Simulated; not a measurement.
System: HfS2 (slab), 3 atoms in the cell.

```
S Hf
1.0
     3.61833    0.00000    0.00000
    -1.80917    3.13357    0.00000
     0.00000    0.00000   31.82442
S Hf
2 1
Direct
  0.66667 0.33333 0.45427
  0.33333 0.66667 0.54573
  0.00000 0.00000 0.50000
```

Computed with an electronic-structure code: DFT r2SCAN, scalar-relativistic, plane waves, PAW, no spin polarisation, 9×9×1 k mesh, Gaussian smearing of 0.02 eV.

What does the calculation give for the electronic structure? The path is Γ–M–K–Γ.

The bands leave a gap. The gap along this path is 1.55 eV and indirect, from the valence-band top at Γ to the conduction-band bottom at M; the smallest direct gap is 2.40 eV, at Γ. Two bands meet at the valence-band top at Γ: it is doubly degenerate (spin aside). The top valence band spans 1.9 eV and the lowest conduction band 1.7 eV. The direct gaps are 2.65 eV at M, 2.40 eV at Γ and 5.09 eV at K.

Spin-orbit coupling is left out, which matters for Hf.

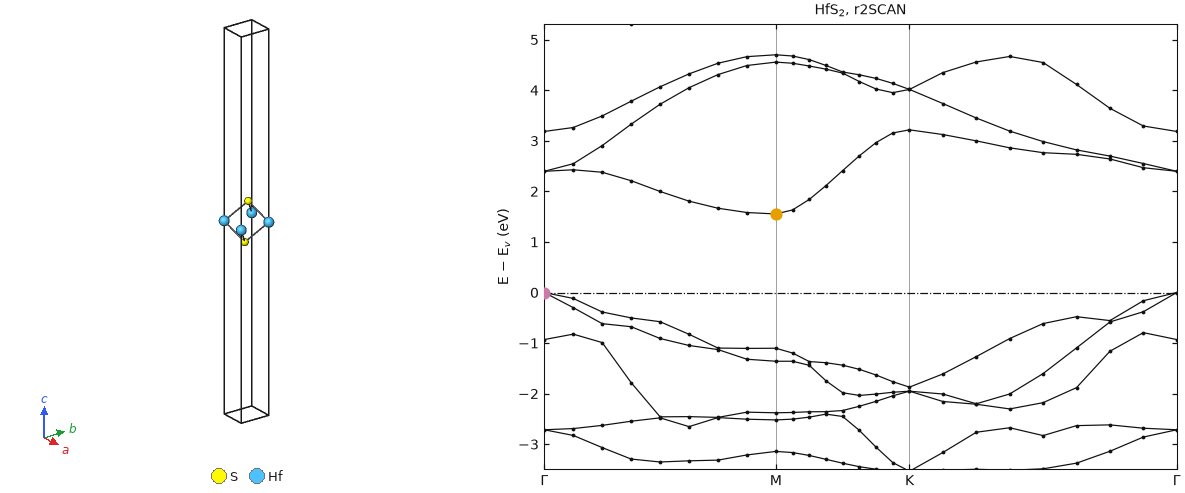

Band structure, beside the structure. Energies are counted from the top of the valence band.

Time and hardware: the r2SCAN single point behind this (3 atoms in its input) needed 24 s of wall time on one thread (processor not recorded). Launch command: `dft run input.yaml --threads 1 --pin off --max-ram 3072MiB --backend cpu --events-out ev --progress --plain --runs-dir out`. The program was a development build.
